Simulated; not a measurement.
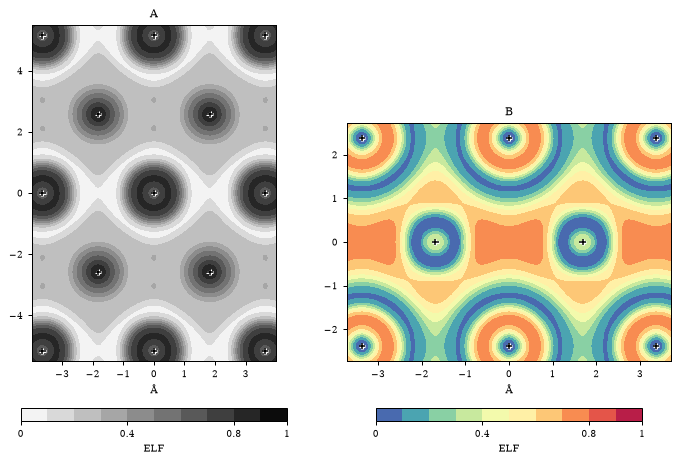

The electron localisation function of 2 systems, each on a plane through atoms (crosses mark nuclei in the plane).

Method: DFT, PBEsol, PAW with the program's default frozen-core files, scalar-relativistic.

System 1: ScAl, the (011̄) plane of the conventional cell. Space group Pm-3m; a structure from a database of computed crystals, not necessarily the ambient phase.

System 2: YbAg, the (011̄) plane of the conventional cell. Space group Pm-3m; a structure from a database of computed crystals, not necessarily the ambient phase; computed pressure about −3 GPa in this cell; computed without spin polarisation; no Hubbard U on the f states and no spin–orbit coupling.

```
Yb Ag
1.0
     3.64380    0.00000    0.00000
     0.00000    3.64380    0.00000
     0.00000    0.00000    3.64380
Yb Ag
1 1
Direct
  0.50000 0.50000 0.50000
  0.00000 0.00000 0.00000
```

Which map belongs to which system?

Panel A is system 2, YbAg: the plane holds Yb and Ag. Yb–Ag (3.16 Å): the ELF is about 0.15 at the midpoint: no localised pair shows between them. Panel B is system 1, ScAl: the plane holds Sc and Al. Sc–Al (2.92 Å): the ELF peaks at about 0.60 in the valence shell of Al, 1.1 Å from its nucleus, and is about 0.30 at the midpoint.

Timing: of two timed runs behind this (inputs of 2 atoms), the shorter took 3.2 s of wall time and the longer 3.8 s, on one thread (processor not recorded). Launch command of the longer: `dft run input.yaml --threads 1 --pin off --max-ram 3072MiB --backend cpu --events-out ev --progress --plain --runs-dir out`. The program was a development build.
